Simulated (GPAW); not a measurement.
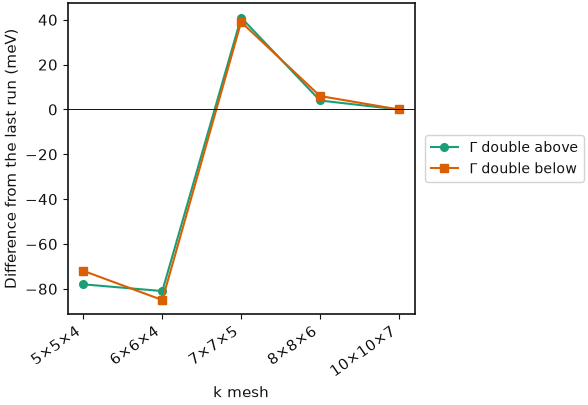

Levels of CdI2-type PdTe₂, space group P-3m1 (No. 164), 3 atoms in the cell (a = 4.037 Å, c = 5.126 Å (hexagonal axes)), a metal, as the k mesh is raised at fixed smearing. Each is counted from the Fermi level of its run and named by k point, degeneracy (spin aside) and its side in the last run. Method: PBE, GPAW PAW data sets (gpaw-data 1.2.1), no spin polarisation, no spin-orbit coupling, 600 eV cutoff, Fermi-Dirac smearing of 0.05 eV (GPAW 26.7.0).

How do these levels converge with the mesh?

They move together: their mean lies up to 83 meV from that of the last run, and each level follows the mean within 3 meV. So it is mostly the Fermi level that moves: it is fixed by counting states on the mesh. The last step, from 8×8×6 to 10×10×7, still moves them by up to 6 meV.

| k mesh | Γ double above (eV) | Γ double below (eV) |
| --- | --- | --- |
| 5×5×4 | 0.762 | −0.283 |
| 6×6×4 | 0.759 | −0.296 |
| 7×7×5 | 0.881 | −0.172 |
| 8×8×6 | 0.844 | −0.205 |
| 10×10×7 | 0.840 | −0.211 |

The cell's inner coordinates are idealised or old. Spin-orbit coupling is left out, which matters for Te.

Run times: 5 timed runs behind this took 23 s to 1.7 min of wall time each (median 41 s), on one thread of Arm Neoverse V1. The hosts were shared with other jobs.
